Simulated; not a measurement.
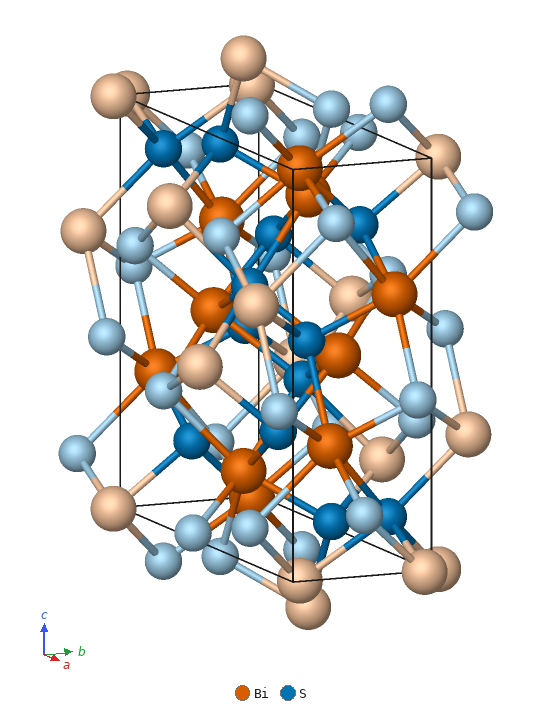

The structure above is drawn in ball-and-stick style and viewed slightly off an axis. The edges of the conventional unit cell are marked. Every bond is drawn to its end, so some atoms lie outside the box, in fainter colours.

Bi$_{2}$S$_{3}$, space group Pnma (No. 62), a = 11.355 Å, b = 3.986 Å, c = 11.078 Å, α = 90.00°, β = 90.00°, γ = 90.00°. Starting structure: a structure listed in the Materials Project. Earlier steps of the study may have refined or changed the cell and positions. It went into a calculation with the program.

This one geometry was computed with an electronic-structure code (DFT, plane waves, PAW) at five levels of theory: PBE, PBE with spin-orbit coupling, PBE0, HSE06 and r2SCAN.

> Which level gives the highest pressure at this volume, and what does that say about its equilibrium volume?

Highest: PBE (2.2 GPa) and PBE with spin-orbit coupling (2.6 GPa), which points to the largest equilibrium volume. Lowest, with the smallest volume: PBE0 (-0.1 GPa) and HSE06 (-0.1 GPa). Levels within 0.5 GPa of each other can't be told apart.

> How does the band gap change with the level of theory?

PBE with spin-orbit coupling: a gap of 0.94 eV, indirect; PBE: a gap of 1.37 eV, indirect; r2SCAN: a gap of 1.64 eV, indirect; HSE06: a gap of 1.98 eV, indirect; PBE0: a gap of 2.59 eV, indirect.

> Collect the results in a table.

| level | cutoff (eV) | k-mesh of the run's cell | gap (eV) | pressure (GPa) |
| --- | --- | --- | --- | --- |
| PBE | 420 | 2×6×2 | 1.37 | 2.2 |
| PBE with spin-orbit coupling | 420 | 2×6×2 | 0.94 | 2.6 |
| PBE0 | 420 | 2×4×2 | 2.59 | -0.1 |
| HSE06 | 420 | 2×4×2 | 1.98 | -0.1 |
| r2SCAN | 500 | 2×6×2 | 1.64 | 1.0 |

Gaps are taken on the k-mesh, the band path or extra points of each run.

Time and hardware: 5 timed runs behind this (inputs of 20 atoms) took 18 s to 4 min of wall time each (median 21 s), on one NVIDIA H100 GPU, with 2 threads of AMD EPYC 7R13 (Zen 3). For example: PBE band structure, 20 s; r2SCAN single point, 21 s; PBE0 single point, 3.5 min; HSE06 single point, 4 min. This isn't a like-for-like benchmark. The hosts were shared with other jobs. The program was a development build.
